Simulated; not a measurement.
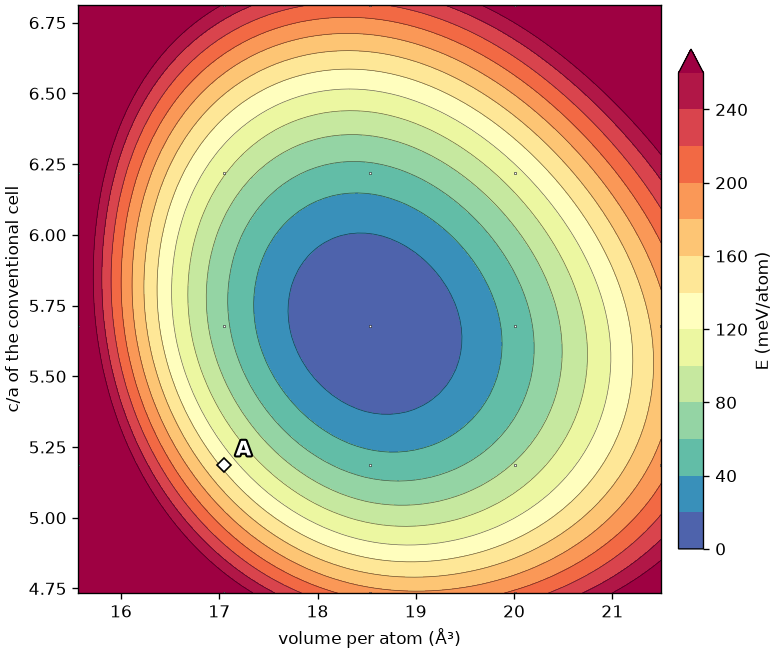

MoSe₂ (R3m, No. 160; 3 atoms in the cell). 
- The energy is mapped over volume and the cell's shape.
- First axis: volume per atom. Second axis: c/a of the conventional cell.
- Nothing is relaxed (fractional coordinates fixed).
- The scan uses a 5 × 5 grid.
- Points are written as (first, second).
- All energies are given in meV/atom relative to the lowest grid point.
- The band gap closes in part of the range.
- Theory: DFT PBEsol+D3(BJ), scalar-relativistic, plane waves, PAW. Settings: cutoff 420 eV, k-mesh 12×12×12, gaussian smearing 0.05 eV, no spin polarisation.

Drawn: filled contours, dots at the grid points, one colour for all values above the top of the scale, the point A. Between grid points the surface is interpolated.

Which way does the force act at A, and how strong is it?

Answer. A, at (17.05 Å³, 5.18), is not a stationary point. The computed force is 109 meV/atom for each Å³ towards larger values of volume per atom and 250 meV/atom for each unit towards larger values of c/a of the conventional cell.

PAW datasets: the set soft_1.

The run behind this (3 atoms in its input) took 6 min of wall time on one thread of Intel Xeon 6975P-C (Granite Rapids). Command: `dft run input.yaml --threads 1 --pin off --max-ram 2048MiB --backend cpu --events-out ev --progress --plain --runs-dir out`. The host was shared, so the time is rough. The program was a development build.
